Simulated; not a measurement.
A series of calculations on SnS2

## 1. Relaxation

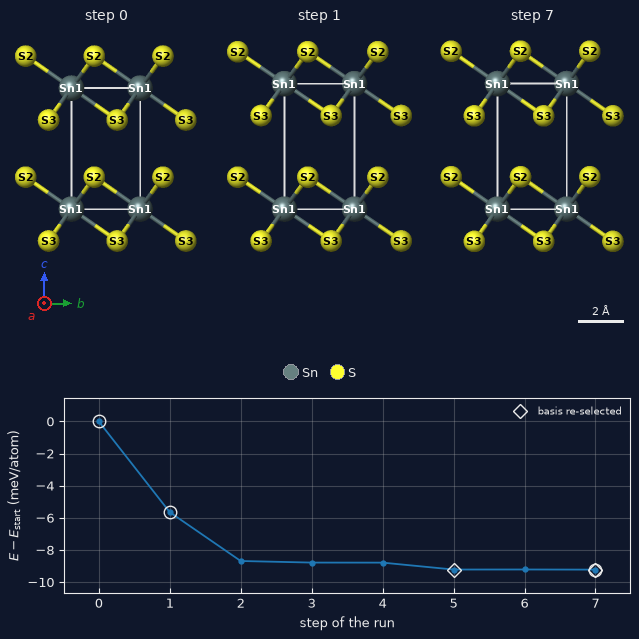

Frames of a relaxation of crystalline SnS2 (set up in P-3m1), marked on the history of the run. Style: ball-and-stick. Shown: the cell of the calculation, along the a axis.

Level of theory: DFT LDA, scalar-relativistic, plane waves, PAW. Settings: plane-wave cutoff 420 eV; k-point mesh 12 × 12 × 6; occupations gaussian; smearing width 0.02 eV; no spin polarisation; cell and atoms relaxed; force threshold 0.005 eV/Å; at most 80 steps.

What happens along the run?

Answer. Over 5 accepted moves (7 points after the start) the energy falls by 9.2 meV per atom. Largest force component: 0.26 eV/Å at the start, 0.0003 eV/Å at the end. The pressure goes from 3.49 to 0.00 GPa. At 2 points the geometry stayed and the basis and grid were re-selected for the new cell (energy shift of 0.4 meV per atom at most each time). The largest moves relative to the cell, 0.037 Å, are those of S2 and S3. S2 goes along −c. Sn stays in place. The volume changes by +5.7 %, with a = b 3.598 → 3.632 Å (+0.9 %), c 5.494 → 5.699 Å (+3.7 %). Near-neighbour distances that change, for instance: Sn1–S2 2.533 → 2.559 Å. The space group stays P-3m1 (No. 164). Energy changes below include the shifts from bases selected anew. From step 0 to 1: S atoms move most (0.05 Å), volume +8.0 %, energy −5.6 meV per atom. From step 1 to 7: S atoms move most (0.02 Å), volume −2.2 %, energy −3.6 meV per atom.

```
step  E − E(0), meV/atom  largest force component, eV/Å  pressure, GPa  volume, Å³/atom                      note
   0                0.00                         0.2635           3.49           20.535                          
   1               -5.64                         0.0582          -1.10           22.185                          
   2               -8.68                         0.0241          -0.24           21.680                          
   3               -8.78                         0.0006           0.01           21.653                          
   4               -8.78                         0.0023           0.03           21.677                          
   5               -9.21                         0.0012           0.03           21.677  same geometry, new basis
   6               -9.21                         0.0003           0.00           21.704                          
   7               -9.22                         0.0003           0.00           21.704  same geometry, new basis
```

## 2. Relaxation

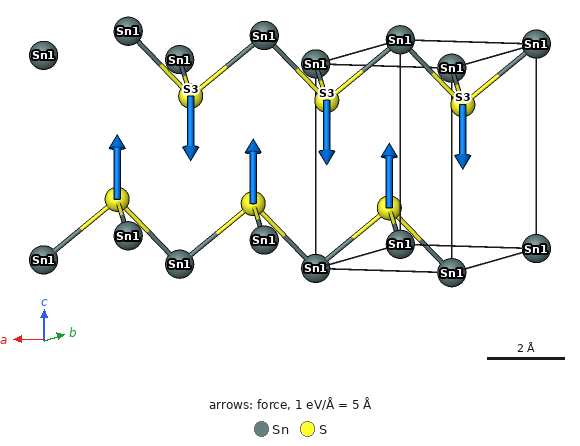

Starting geometry of solid SnS$_{2}$ (set up in P-3m1) with the computed forces as blue arrows. Style: ball-and-stick. Shown: the cell of the calculation, repeated 3 × 1 × 1 with one cell outlined, from a free direction.

Computed with DFT PBEsol, scalar-relativistic, plane waves, PAW. Settings: plane-wave cutoff 420 eV; k-point mesh 12 × 12 × 6; occupations gaussian; smearing width 0.02 eV; no spin polarisation; cell and atoms relaxed; force threshold 0.005 eV/Å; at most 80 steps.

Q: Is this structure relaxed? If not, where do the atoms go?

A: It isn't relaxed: the largest force vector, on S atoms, is 0.35 eV/Å. Measured relative to the changing cell, the final displacements run against the starting forces (cosine between the two patterns −1.00). The largest moves relative to the cell, 0.13 Å, are those of S atoms. Sn stays in place. The volume changes by +13.6 %, with a = b 3.598 → 3.651 Å (+1.5 %), c 5.494 → 6.059 Å (+10.3 %). Among the contacts that change: S–Sn 2.533 → 2.572 Å. The space group stays P-3m1 (No. 164). Over 7 accepted moves (9 points after the start) the energy falls by 28.9 meV per atom. Largest force component: 0.35 eV/Å at the start, 0.00037 eV/Å at the end. Pressure: 5.57 GPa at the start and 0.00 GPa at the end. The SCF was repeated twice at an unchanged geometry on a basis and grid sized afresh for the cell, which shifted the energy by 1.2 meV per atom at most. The run took 21 s on 1 thread of AMD EPYC 9R45 96-Core Processor (Zen 5), on a shared host, peak memory 0.48 GiB.

## 3. Scan

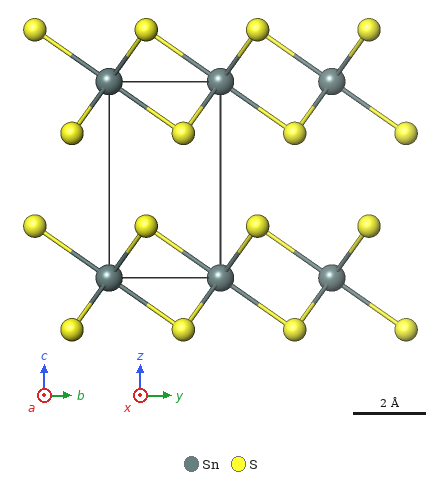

A crystal of SnS₂ (P-3m1): the ratio of the cell's length along z to its lengths across, counted as 1 for the reference, is changed at fixed volume (a c/a path), with the atoms kept at their fractional coordinates. x, y and z are the Cartesian axes of the input. The picture shows the reference cell. The picture is a ball-and-stick view of the cell of the calculation, repeated 1 × 2 × 1 with one cell outlined, seen along the a axis.

Computed with DFT r2SCAN, scalar-relativistic, plane waves, PAW. (plane-wave cutoff 500 eV; k-point mesh 12 × 12 × 6; occupations gaussian; smearing width 0.05 eV; no spin polarisation). Energies (free energies at the smearing named) are counted from the cell as listed in its source, which wasn't relaxed.

The input:
```yaml
crystal:
  lattice:
    - [3.5983003419, 0.0, 0.0]
    - [-1.7991501709, 3.1162195065, 0.0]
    - [0.0, 0.0, 5.494]
  atoms:
    - { symbol: Sn, position: [0.0, 0.0, 0.0] }
    - { symbol: S, position: [0.6666666667, 0.3333333333, 0.2639] }
    - { symbol: S, position: [0.3333333333, 0.6666666667, 0.7361] }
basis:
  ecutwfc: 500
kpoints:
  mp_grid: { grid: [12, 12, 6] }
hamiltonian:
  xc: r2scan
scf:
  occupations: { method: gaussian, width: 0.05 }
output:
  forces: true
  stress: true
  eigenvalues: true
```

Run as
```bash
dft run input.yaml --threads 1 --pin off --max-ram 2560MiB --backend cpu --events-out ev --progress --plain --runs-dir out
```

What energies does the calculation give (the relative ratio: 0.80, 0.85, 0.92, 0.96, 1.00, 1.05, 1.10, 1.20, 1.30)?

| axial ratio over its reference value | E − E(ref) (meV/atom) |
| --- | --- |
| 0.80 | 134 |
| 0.85 | 80 |
| 0.92 | 25 |
| 0.96 | 7 |
| 1.00 | 0 |
| 1.05 | 9 |
| 1.10 | 38 |
| 1.20 | 159 |
| 1.30 | 361 |

Of the computed points the lowest is at the relative ratio 1.00, 0 meV/atom. The end points stand at 134 meV/atom (0.80) and 361 meV/atom (1.30). The unrelaxed reference is under a pressure of 7.1 GPa. The distortion keeps the space group P-3m1. At the relative ratio 1.30 the cell of the drawing goes a 3.598 → 3.297 Å, b 3.598 → 3.297 Å, c 5.494 → 6.544 Å.
